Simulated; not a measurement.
```yaml
crystal:
  lattice:
    - [-6.44550, -6.44550, 6.44550]
    - [6.44550, -6.44550, -6.44550]
    - [6.44550, 6.44550, 6.44550]
  atoms:
    - { symbol: Te, position: [0.25000, 0.00000, 0.75000] }
    - { symbol: Te, position: [0.00000, 0.00000, 0.00000] }
    - { symbol: Te, position: [0.50000, 0.75000, 0.75000] }
    - { symbol: Te, position: [0.25000, 0.75000, 0.00000] }
    - { symbol: Te, position: [0.00000, 0.75000, 0.25000] }
    - { symbol: Te, position: [0.75000, 0.00000, 0.25000] }
    - { symbol: Te, position: [0.50000, 0.00000, 0.50000] }
    - { symbol: Te, position: [0.00000, 0.25000, 0.75000] }
    - { symbol: Te, position: [0.75000, 0.50000, 0.75000] }
    - { symbol: Te, position: [0.50000, 0.50000, 0.00000] }
    - { symbol: Te, position: [0.25000, 0.50000, 0.25000] }
    - { symbol: Te, position: [0.00000, 0.50000, 0.50000] }
    - { symbol: Te, position: [0.75000, 0.75000, 0.50000] }
    - { symbol: Te, position: [0.75000, 0.25000, 0.00000] }
    - { symbol: Te, position: [0.50000, 0.25000, 0.25000] }
    - { symbol: Te, position: [0.25000, 0.25000, 0.50000] }
    - { symbol: Pb, position: [0.25000, 0.75000, 0.50000] }
    - { symbol: Pb, position: [0.00000, 0.75000, 0.75000] }
    - { symbol: Pb, position: [0.50000, 0.50000, 0.50000] }
    - { symbol: Pb, position: [0.25000, 0.50000, 0.75000] }
    - { symbol: Pb, position: [0.00000, 0.50000, 0.00000] }
    - { symbol: Pb, position: [0.75000, 0.75000, 0.00000] }
    - { symbol: Pb, position: [0.50000, 0.75000, 0.25000] }
    - { symbol: Pb, position: [0.00000, 0.00000, 0.50000] }
    - { symbol: Pb, position: [0.75000, 0.25000, 0.50000] }
    - { symbol: Pb, position: [0.50000, 0.25000, 0.75000] }
    - { symbol: Pb, position: [0.25000, 0.25000, 0.00000] }
    - { symbol: Pb, position: [0.00000, 0.25000, 0.25000] }
    - { symbol: Pb, position: [0.75000, 0.50000, 0.25000] }
    - { symbol: Pb, position: [0.75000, 0.00000, 0.75000] }
    - { symbol: Pb, position: [0.50000, 0.00000, 0.00000] }
    - { symbol: Pb, position: [0.25000, 0.00000, 0.25000] }
```

Space group Fm-3m; a cell that goes back to a database of computed crystals (as listed there, or changed since), not necessarily the ambient phase.

Method: DFT PBEsol, scalar-relativistic, plane waves, PAW.

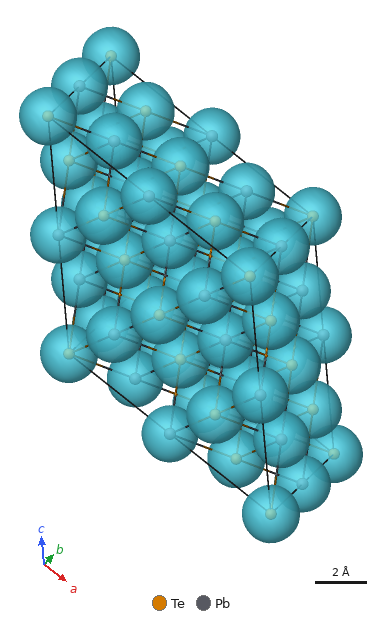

TePb. Isosurface of the valence pseudo-density at 0.4 e/Å³ (cyan), seen slightly off an axis. Sticks mark near contacts.

In a PAW calculation such maps are meaningful between the atoms, not at the nuclei.

> How is the density connected at this value?

At this value the density breaks into separate islands; it holds about 75 % of the electrons treated as valence (semicore included). It bridges none of the near contacts. It is pinched off along the sampled Te–Pb (3.22 Å) contacts. On the grid the lowest density along these lines, outside the cores, is 0.2 e/Å³ (Te–Pb, 3.22 Å).

> Does the calculation give a band gap?

It is gapped, with a Kohn–Sham gap of 1.7 eV on the k-point mesh (the band edges may lie off the mesh, which would make the gap smaller).

A run of the PBEsol single point behind this (32 atoms in its input) took 9.2 s of wall time on 8 threads of Arm Neoverse V2, with a peak memory of 2.9 GiB. Command: `dft run input.yaml --threads 8 --pin off --max-ram 16384MiB --backend cpu --events-out ev --progress --plain --runs-dir out`. The host was shared with other jobs. The program was a development build.
